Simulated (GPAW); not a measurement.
# CoO (Fm-3m) in GPAW: a series of runs

The runs below take CoO through band structure, with RPBE, revPBE.

Everything below comes from runs of GPAW 26.7.0. Logs are shortened: lines on timing, memory, paths and dates and some standing lists are left out, and cuts for length are marked. The log counts tension as positive stress, the text compression.

### 1 The crystal as given

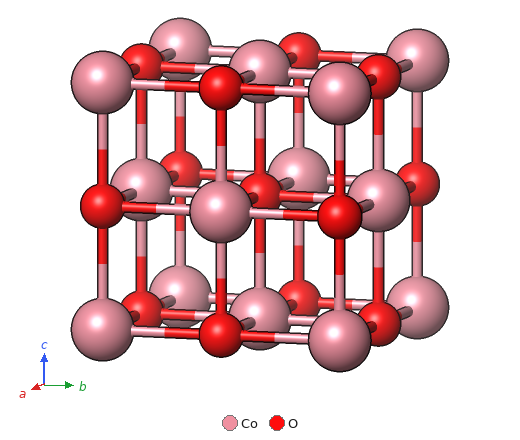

The structure, seen slightly off an axis (cobalt pink, oxygen red).

### 2 Band structure, RPBE, collinear spin, ferromagnetic start

Contents of run.py:

```python
from ase.dft.bandgap import bandgap
from ase.io import read, write
from ase.units import GPa
from gpaw import GPAW, PW

atoms = read('CoO.xyz')
atoms.set_initial_magnetic_moments([2.0, 0.0])

calc = GPAW(mode=PW(800),
            xc='RPBE',
            kpts={'size': (11, 11, 11), 'gamma': True},
            occupations={'name': 'fermi-dirac', 'width': 0.05},
            nbands=17,
            convergence={'density': 1e-05, 'energy': 1e-05},
            maxiter=150,
            txt='gpaw.txt')
atoms.calc = calc
energy = atoms.get_potential_energy()
forces = atoms.get_forces()
stress = atoms.get_stress()
calc.write('gs.gpw')
write('result.traj', atoms)
print(f'Energy: {energy:.6f} eV')
print('Forces (eV/A):')
print(forces.round(4))
print('Stress (GPa):', (stress / GPa).round(3))
print('Moments:', calc.get_magnetic_moments().round(3))
print('Fermi level:', round(calc.get_fermi_level(), 4), 'eV')
print(f'Gap: {bandgap(calc)[0]:.4f} eV, direct: {bandgap(calc, direct=True)[0]:.4f} eV')

path = atoms.cell.bandpath('GXWKGLUWLK,UX', npoints=60, eps=1e-4)
bs_calc = calc.fixed_density(kpts=path, symmetry='off', nbands=25,
                             convergence={'bands': 'CBM+6.0', 'eigenstates': 1e-6}, txt='bands.txt')
bs = bs_calc.band_structure()
bs.write('bs.json')
print(f'Gap on the path: {bandgap(bs_calc)[0]:.4f} eV')
```

Contents of CoO.xyz:

```xyz
2
Lattice="0.0000000000 2.1315000000 2.1315000000 2.1315000000 0.0000000000 2.1315000000 2.1315000000 2.1315000000 0.0000000000" Properties=species:S:1:pos:R:3 pbc="T T T"
Co     0.0000000000      0.0000000000      0.0000000000
O      2.1315000000      2.1315000000      2.1315000000
```

Potentials or basis: the program's PAW data sets (release 1.2.1) made for this functional, pw.

Command:

```sh
$ OMP_NUM_THREADS=1 python run.py
```

gpaw.txt:

```text
__  _  _
 | _ |_)|_||  |
 |__||  | ||/\| - 26.7.0

Input parameters:
  mode=PW(ecut=800.0),
  convergence={'density': 1e-05, 'energy': 1e-05},
  kpts=MonkhorstPack(size=(11, 11, 11), gamma=True),
  maxiter=150,
  nbands=17,
  occupations=Occupations(name='fermi-dirac', width=0.05),
  xc=XC(name='RPBE')

Diagonalizing LCAO Hamiltonian
Converting LCAO to pw mode

              O

       Co

Atoms  # Å, Bohr magnetons
|   | symbol |        x |        y |        z |    initial magnetic moments |
|---|--------|----------|----------|----------|-----------------------------|
| 0 |     Co | 0.000000 | 0.000000 | 0.000000 | ( 0.0000,  0.0000,  2.0000) |
| 1 |      O | 2.131500 | 2.131500 | 2.131500 | ( 0.0000,  0.0000,  0.0000) |

Unit cell  # Å
| periodic |        x |        y |        z |  lengths |    angles |
|----------|----------|----------|----------|----------|-----------|
|      yes | 0.000000 | 2.131500 | 2.131500 | 3.014396 | 60.000000 |
|      yes | 2.131500 | 0.000000 | 2.131500 | 3.014396 | 60.000000 |
|      yes | 2.131500 | 2.131500 | 0.000000 | 3.014396 | 60.000000 |

Number of symmetries: 48
Symmetry operations  # r_c * U_cc + t_c -> r_c
|    | kind |            matrix            |
|----|------|------------------------------|
|  0 |  σ   |  1, 0, 0,  1, 0,-1,  1,-1, 0 |
|  1 |  C2  |  1, 0, 0,  1,-1, 0,  1, 0,-1 |
|  2 |  E   |  1, 0, 0,  0, 1, 0,  0, 0, 1 |
|  3 |  σ   |  1, 0, 0,  0, 0, 1,  0, 1, 0 |
|  4 |  C4  |  1, 0,-1,  1, 0, 0,  1,-1, 0 |
|  5 |  S6  |  1, 0,-1,  1,-1, 0,  1, 0, 0 |
|  6 |  σ   |  1, 0,-1,  0, 1,-1,  0, 0,-1 |
|  7 |  C3  |  1, 0,-1,  0, 0,-1,  0, 1,-1 |
|  8 |  S6  |  1,-1, 0,  1, 0, 0,  1, 0,-1 |
|  9 |  C4  |  1,-1, 0,  1, 0,-1,  1, 0, 0 |
| 10 |  C3  |  1,-1, 0,  0,-1, 1,  0,-1, 0 |
| 11 |  σ   |  1,-1, 0,  0,-1, 0,  0,-1, 1 |
| 12 |  σ   |  0, 1, 0,  1, 0, 0,  0, 0, 1 |
| 13 |  C4  |  0, 1, 0,  0, 1,-1, -1, 1, 0 |
| 14 |  C3  |  0, 1, 0,  0, 0, 1,  1, 0, 0 |
| 15 |  S6  |  0, 1, 0, -1, 1, 0,  0, 1,-1 |
| 16 |  C2  |  0, 1,-1,  1, 0,-1,  0, 0,-1 |
| 17 |  σ   |  0, 1,-1,  0, 1, 0, -1, 1, 0 |
| 18 |  S4  |  0, 1,-1,  0, 0,-1,  1, 0,-1 |
| 19 |  C4  |  0, 1,-1, -1, 1, 0,  0, 1, 0 |
| 20 |  C3  |  0, 0, 1,  1, 0, 0,  0, 1, 0 |
| 21 |  σ   |  0, 0, 1,  0, 1, 0,  1, 0, 0 |
| 22 |  S6  |  0, 0, 1,  0,-1, 1, -1, 0, 1 |
| 23 |  C4  |  0, 0, 1, -1, 0, 1,  0,-1, 1 |
| 24 |  S4  |  0, 0,-1,  1, 0,-1,  0, 1,-1 |
| 25 |  C3  |  0, 0,-1,  0, 1,-1,  1, 0,-1 |
| 26 |  C2  |  0, 0,-1,  0,-1, 0, -1, 0, 0 |
| 27 |  S6  |  0, 0,-1, -1, 0, 0,  0,-1, 0 |
| 28 |  S4  |  0,-1, 1,  1,-1, 0,  0,-1, 0 |
| 29 |  C4  |  0,-1, 1,  0, 0, 1, -1, 0, 1 |
| 30 |  C2  |  0,-1, 1,  0,-1, 0,  1,-1, 0 |
| 31 |  σ   |  0,-1, 1, -1, 0, 1,  0, 0, 1 |
| 32 |  C3  |  0,-1, 0,  1,-1, 0,  0,-1, 1 |
| 33 |  S6  |  0,-1, 0,  0, 0,-1, -1, 0, 0 |
| 34 |  S4  |  0,-1, 0,  0,-1, 1,  1,-1, 0 |
| 35 |  C2  |  0,-1, 0, -1, 0, 0,  0, 0,-1 |
| 36 |  C2  | -1, 1, 0,  0, 1, 0,  0, 1,-1 |
| 37 |  S6  | -1, 1, 0,  0, 1,-1,  0, 1, 0 |
| 38 |  S4  | -1, 1, 0, -1, 0, 1, -1, 0, 0 |
| 39 |  C3  | -1, 1, 0, -1, 0, 0, -1, 0, 1 |
| 40 |  S6  | -1, 0, 1,  0, 0, 1,  0,-1, 1 |
| 41 |  C2  | -1, 0, 1,  0,-1, 1,  0, 0, 1 |
| 42 |  C3  | -1, 0, 1, -1, 1, 0, -1, 0, 0 |
| 43 |  S4  | -1, 0, 1, -1, 0, 0, -1, 1, 0 |
| 44 |  C2  | -1, 0, 0,  0, 0,-1,  0,-1, 0 |
| 45 |  i   | -1, 0, 0,  0,-1, 0,  0, 0,-1 |
[... 92 lines left out ...]
    |   2p |  4.000 |      -8.984 |    0.598 |
    |    s |        |       3.170 |    0.688 |
    |    p |        |      18.228 |    0.598 |
    |    d |        |       0.000 |    0.619 |

    Using partial waves for O as LCAO basis

Reference energy: -39951.075120  # eV

eigensolver:
  PPCG
  Converge bands: occupied
  niter=2

density mixing:
  MSR1-Mixer
  Pratt-step length: 0.05
  Maximum mixing coefficient: 0.75
  Old densities: 10
  SVD Regularization: 0.005
  Good broyden scale: 1.0
  Trust region scale: 1.0
  Backstep threshold: 4.0
  History deletion threshold: 6.0
  Fourier metric: weight=20.0, sigma=0.015

occupation numbers:
  Fermi-Dirac:
    width: 0.0500  # eV

poisson solver:
  ecut: 6400.0  # eV

xc functional:
  name: RPBE with 2 nearest neighbor stencil

convergence criteria:
- Maximum integral of absolute [dens]ity change: 1e-05 electrons / valence electron
- Maximum [total energy] change in last 3 cyles: 1e-05 eV / valence electron
- Maximum integral of absolute [eigenst]ate change: 4e-08 eV^2 / valence electron
maximum number of iterations: 150

SCF iterations
|iter     | |      energy | eigst |  dens |  magmom |
|---------|-|-------------|-------|-------|---------|
|iter:   1| |  -13.887192 | -0.08 |       |  +2.0017|
|iter:   2| |  -13.718290 | -2.11 | -0.81 |  +2.0433|
|iter:   3| |  -13.477503 | -1.93 | -0.86 |  +2.2896|
|iter:   4| |  -13.571886 | -2.60 | -1.26 |  +2.4716|
|iter:   5| |  -13.637071 | -2.34 | -1.48 |  +2.8354|
|iter:   6| |  -13.640771 | -3.65 | -2.04 |  +2.8943|
|iter:   7| |  -13.639634 | -3.88 | -1.99 |  +2.8988|
|iter:   8| |  -13.640455 | -4.45 | -2.48 |  +2.9570|
|iter:   9| |  -13.640499 | -5.77 | -3.01 |  +2.9534|
|iter:  10| |  -13.640553c| -6.32 | -3.50 |  +2.9576|
|iter:  11| |  -13.640545c| -7.78c| -4.08 |  +2.9561|
|iter:  12| |  -13.640546c| -7.53c| -4.56 |  +2.9563|
|iter:  13| |  -13.640546c| -8.47c| -5.24c|  +2.9562|

Converged in 13 steps
Energy contributions relative to reference atoms: (reference = -39951.075120)

Energy contributions:
  Kinetic:          29.324112
  Coulomb:         -25.654778
  Zero:              0.098192
  External:          0.000000
  Xc:              -17.391504
  Entropy:          -0.033135
  Spinorbit:         0.000000
  ----------------------------
  Free energy:     -13.657113
  Extrapolated:    -13.640546

dipole moment: (-11.314955, -11.314955, -11.314955)  # |e|*Ang

Total magnetic moment: (0.000000, 0.000000, 2.956196)

Local magnetic moments
|        x |        y |        z |
|----------|----------|----------|
| 0.000000 | 0.000000 | 2.555654 |  # Co   0
| 0.000000 | 0.000000 | 0.236740 |  # O    1

Fermi level: 8.905
Eigenvalues  # (at kpt = [0.000, 0.000, 0.000])
| band index |      eig [eV] | occ [0-1] |      eig [eV] | occ [0-1] |
|------------|---------------|-----------|---------------|-----------|
|          0 |       -11.434 |     1.000 |       -10.936 |     1.000 |
|          1 |         5.561 |     1.000 |         6.263 |     1.000 |
|          2 |         5.561 |     1.000 |         6.263 |     1.000 |
|          3 |         5.697 |     1.000 |         6.263 |     1.000 |
|          4 |         5.697 |     1.000 |         7.801 |     1.000 |
|          5 |         5.697 |     1.000 |         7.801 |     1.000 |
[... 9 lines left out ...]
|         15 |        30.244 |     0.000 |        31.281 |     0.000 |
|         16 |        30.244 |     0.000 |        31.281 |     0.000 |

No gap
No difference between direct/indirect transitions

Forces  # eV/Ang
|       x |        y |        z |
|---------|----------|----------|
| 0.00000 | -0.00000 | -0.00000 |  # Co   0
| 0.00000 |  0.00000 |  0.00000 |  # O    1

Stress tensor  # eV/Ang^3
|         x |         y |         z |
|-----------|-----------|-----------|
| -0.029497 | -0.000000 | -0.000000 |
| -0.000000 | -0.029497 |  0.000000 |
| -0.000000 |  0.000000 | -0.029497 |

# Writing to gs.gpw (mode='')
```

Run time: 62 s. Hardware: 1 thread of Arm Neoverse V1, shared host; peak memory 0.26 GiB.

What came out:

```
Free energy             : -13.6571 eV
Pressure                : 4.7 GPa
Band gap along the path : none (metal or under the smearing width)
Net moment              : 2.96 μB per cell
Site moments            : Co +2.56; O +0.24 μB
```

Levels at the corners of the path, in eV from the Fermi level:
Spin up:
```tsv
point	band 6	band 7	band 8	band 9	band 10
Γ	-3.21	-3.14	-3.14	-3.14	0.88
X	-3.00	-2.50	-2.14	-2.14	5.77
W	-2.36	-2.36	-2.14	-1.42	8.01
K	-2.26	-2.12	-2.00	-1.37	7.34
Γ	-3.21	-3.14	-3.14	-3.14	0.88
L	-2.42	-1.87	0.03	0.03	4.97
U	-2.26	-2.12	-2.00	-1.37	7.34
W	-2.36	-2.36	-2.14	-1.42	8.01
L	-2.42	-1.87	0.03	0.03	4.97
K	-2.26	-2.12	-2.00	-1.37	7.34
U	-2.26	-2.12	-2.00	-1.37	7.34
X	-3.00	-2.50	-2.14	-2.14	5.77
```
Spin down:
```tsv
point	band 4	band 5	band 6	band 7	band 8	band 9
Γ	-2.64	-1.10	-1.10	-1.10	0.17	0.17
X	-3.91	-2.25	0.14	0.14	0.65	1.09
W	-5.06	-0.39	-0.39	0.14	0.99	1.72
K	-4.34	-1.02	-0.01	0.15	1.23	1.70
Γ	-2.64	-1.10	-1.10	-1.10	0.17	0.17
L	-4.66	-0.11	-0.11	0.18	2.79	2.79
U	-4.34	-1.02	-0.01	0.15	1.23	1.70
W	-5.06	-0.39	-0.39	0.14	0.99	1.72
L	-4.66	-0.11	-0.11	0.18	2.79	2.79
K	-4.34	-1.02	-0.01	0.15	1.23	1.70
U	-4.34	-1.02	-0.01	0.15	1.23	1.70
X	-3.91	-2.25	0.14	0.14	0.65	1.09
```

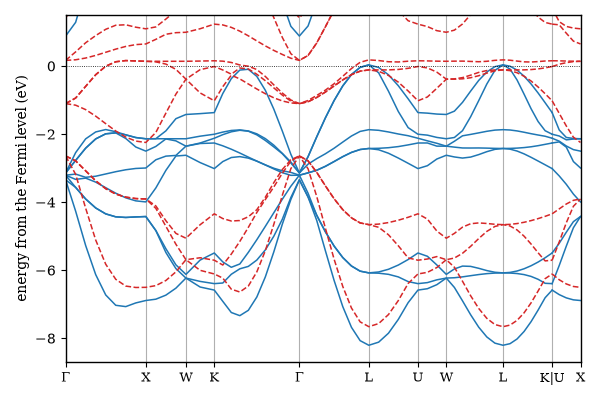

Bands along the path; spin up solid blue, spin down dashed red. Deeper bands lie below the picture.

Caveat: a cell with one magnetic atom can't hold antiferromagnetic order, which such compounds often take; semilocal functionals often make such compounds metallic where correlation or magnetic order opens a gap, which also shifts bond lengths.

### 3 Band structure, revPBE, collinear spin, ferromagnetic start

run.py, as its differences from that of step 2:

```diff
@@ -5,3 +5,3 @@
 
-atoms = read('CoO.xyz')
+atoms = read('POSCAR')
 atoms.set_initial_magnetic_moments([2.0, 0.0])
@@ -9,3 +9,3 @@
 calc = GPAW(mode=PW(800),
-            xc='RPBE',
+            xc='revPBE',
             kpts={'size': (11, 11, 11), 'gamma': True},
@@ -30,3 +30,3 @@
 
-path = atoms.cell.bandpath('GXWKGLUWLK,UX', npoints=60, eps=1e-4)
+path = atoms.cell.bandpath('GXWKGLUWLK,UX', npoints=80, eps=1e-4)
 bs_calc = calc.fixed_density(kpts=path, symmetry='off', nbands=25,
```

Contents of POSCAR:

```
CoO
1.0
    0.0000000000      2.1315000000      2.1315000000
    2.1315000000      0.0000000000      2.1315000000
    2.1315000000      2.1315000000      0.0000000000
Co O
1 1
Direct
    0.0000000000      0.0000000000      0.0000000000
    0.5000000000      0.5000000000      0.5000000000
```

Potentials or basis: the program's PAW data sets (release 1.2.1) made for this functional, pw.

Command:

```sh
$ OMP_NUM_THREADS=1 python run.py
```

gpaw.txt:

```text
__  _  _
 | _ |_)|_||  |
 |__||  | ||/\| - 26.7.0

Input parameters:
  mode=PW(ecut=800.0),
  convergence={'density': 1e-05, 'energy': 1e-05},
  kpts=MonkhorstPack(size=(11, 11, 11), gamma=True),
  maxiter=150,
  nbands=17,
  occupations=Occupations(name='fermi-dirac', width=0.05),
  xc=XC(name='revPBE')

Diagonalizing LCAO Hamiltonian
Converting LCAO to pw mode

              O

       Co

Atoms  # Å, Bohr magnetons
|   | symbol |        x |        y |        z |    initial magnetic moments |
|---|--------|----------|----------|----------|-----------------------------|
| 0 |     Co | 0.000000 | 0.000000 | 0.000000 | ( 0.0000,  0.0000,  2.0000) |
| 1 |      O | 2.131500 | 2.131500 | 2.131500 | ( 0.0000,  0.0000,  0.0000) |

Unit cell  # Å
| periodic |        x |        y |        z |  lengths |    angles |
|----------|----------|----------|----------|----------|-----------|
|      yes | 0.000000 | 2.131500 | 2.131500 | 3.014396 | 60.000000 |
[... 217 lines left out ...]
  Extrapolated:    -13.756511

dipole moment: (-11.323146, -11.323146, -11.323146)  # |e|*Ang

Total magnetic moment: (0.000000, 0.000000, 2.950332)

Local magnetic moments
|        x |        y |        z |
|----------|----------|----------|
| 0.000000 | 0.000000 | 2.549087 |  # Co   0
| 0.000000 | 0.000000 | 0.236098 |  # O    1

Fermi level: 8.864
Eigenvalues  # (at kpt = [0.000, 0.000, 0.000])
| band index |      eig [eV] | occ [0-1] |      eig [eV] | occ [0-1] |
|------------|---------------|-----------|---------------|-----------|
|          0 |       -11.457 |     1.000 |       -10.959 |     1.000 |
|          1 |         5.533 |     1.000 |         6.218 |     1.000 |
|          2 |         5.533 |     1.000 |         6.218 |     1.000 |
|          3 |         5.655 |     1.000 |         6.218 |     1.000 |
|          4 |         5.655 |     1.000 |         7.759 |     1.000 |
|          5 |         5.655 |     1.000 |         7.759 |     1.000 |
[... 9 lines left out ...]
|         15 |        30.169 |     0.000 |        31.200 |     0.000 |
|         16 |        30.169 |     0.000 |        31.200 |     0.000 |

No gap
No difference between direct/indirect transitions

Forces  # eV/Ang
|        x |        y |        z |
|----------|----------|----------|
|  0.00000 | -0.00000 | -0.00000 |  # Co   0
| -0.00000 |  0.00000 |  0.00000 |  # O    1

Stress tensor  # eV/Ang^3
|         x |         y |         z |
|-----------|-----------|-----------|
| -0.019431 | -0.000000 |  0.000000 |
| -0.000000 | -0.019431 |  0.000000 |
|  0.000000 |  0.000000 | -0.019431 |

# Writing to gs.gpw (mode='')
```

stdout:

```text
Energy: -13.756511 eV
Forces (eV/A):
[[ 0. -0. -0.]
 [-0.  0.  0.]]
Stress (GPa): [-3.113 -3.113 -3.113  0.     0.    -0.   ]
Moments: [2.549 0.236]
Fermi level: 8.8645 eV
Gap: 0.0000 eV, direct: 0.0000 eV
Gap on the path: 0.0000 eV
```

bands.txt:

```text
Diagonalizing LCAO Hamiltonian
Converting LCAO to pw mode
convergence criteria:
- Maximum integral of absolute [eigenst]ate change: 1e-06 eV^2 / valence electron
maximum number of iterations: 150

SCF iterations
|iter     | |      energy | eigst |  dens |  magmom |
[... 85 lines left out ...]
         [0.41666667, 0.41666667, 0.66666667],
         [0.40277778, 0.40277778, 0.69444444],
         [0.38888889, 0.38888889, 0.72222222],
         [0.375     , 0.375     , 0.75      ],
         [0.625     , 0.25      , 0.625     ],
         [0.59375   , 0.1875    , 0.59375   ],
         [0.5625    , 0.125     , 0.5625    ],
         [0.53125   , 0.0625    , 0.53125   ],
         [0.5       , 0.        , 0.5       ]])),
  maxiter=150,
  nbands=25,
  occupations=Occupations(name='fermi-dirac', width=0.05),
  symmetry=Symmetry(point_group=False, time_reversal=False),
  xc=XC(name='revPBE')
```

Wall time 69 s (1 thread of Arm Neoverse V1, shared host); peak memory 0.28 GiB.

What came out:

- Free energy: -13.7731 eV
- Pressure: 3.1 GPa
- Band gap along the path: none (metal or under the smearing width)
- Net moment: 2.95 μB per cell
- Site moments: Co +2.55; O +0.24 μB

Levels at the corners of the path, in eV from the Fermi level:
Spin up:
```
point  band 5  band 6  band 7  band 8  band 9  band 10
    Γ   -3.21   -3.21   -3.13   -3.13   -3.13     0.87
    X   -3.99   -2.98   -2.48   -2.12   -2.12     5.74
    W   -2.61   -2.34   -2.34   -2.12   -1.41     7.98
    K   -3.00   -2.25   -2.11   -1.99   -1.36     7.31
    Γ   -3.21   -3.21   -3.13   -3.13   -3.13     0.87
    L   -2.41   -2.41   -1.86    0.04    0.04     4.95
    U   -3.00   -2.25   -2.11   -1.99   -1.36     7.31
    W   -2.61   -2.34   -2.34   -2.12   -1.41     7.98
    L   -2.41   -2.41   -1.86    0.04    0.04     4.95
    K   -3.00   -2.25   -2.11   -1.99   -1.36     7.31
    U   -3.00   -2.25   -2.11   -1.99   -1.36     7.31
    X   -3.99   -2.98   -2.48   -2.12   -2.12     5.74
```
Spin down:
```
point  band 4  band 5  band 6  band 7  band 8  band 9
    Γ   -2.65   -1.11   -1.11   -1.11    0.14    0.14
    X   -3.91   -2.25    0.14    0.14    0.62    1.07
    W   -5.07   -0.39   -0.39    0.14    0.97    1.70
    K   -4.35   -1.02   -0.01    0.16    1.21    1.68
    Γ   -2.65   -1.11   -1.11   -1.11    0.14    0.14
    L   -4.67   -0.11   -0.11    0.18    2.77    2.77
    U   -4.35   -1.02   -0.01    0.16    1.21    1.68
    W   -5.07   -0.39   -0.39    0.14    0.97    1.70
    L   -4.67   -0.11   -0.11    0.18    2.77    2.77
    K   -4.35   -1.02   -0.01    0.16    1.21    1.68
    U   -4.35   -1.02   -0.01    0.16    1.21    1.68
    X   -3.91   -2.25    0.14    0.14    0.62    1.07
```

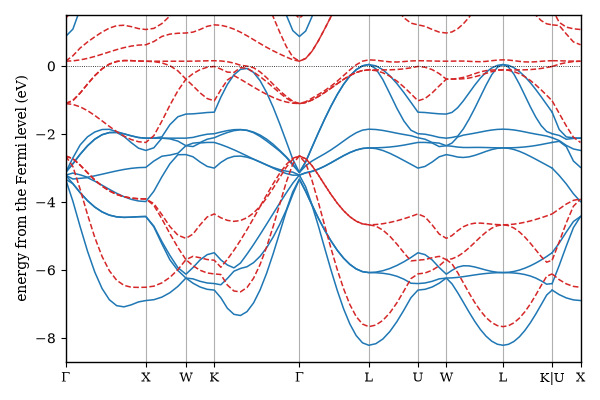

Bands along the path; spin up solid blue, spin down dashed red. Deeper bands lie below the picture.

Caveat: a cell with one magnetic atom can't hold antiferromagnetic order, which such compounds often take; semilocal functionals often make such compounds metallic where correlation or magnetic order opens a gap, which also shifts bond lengths.
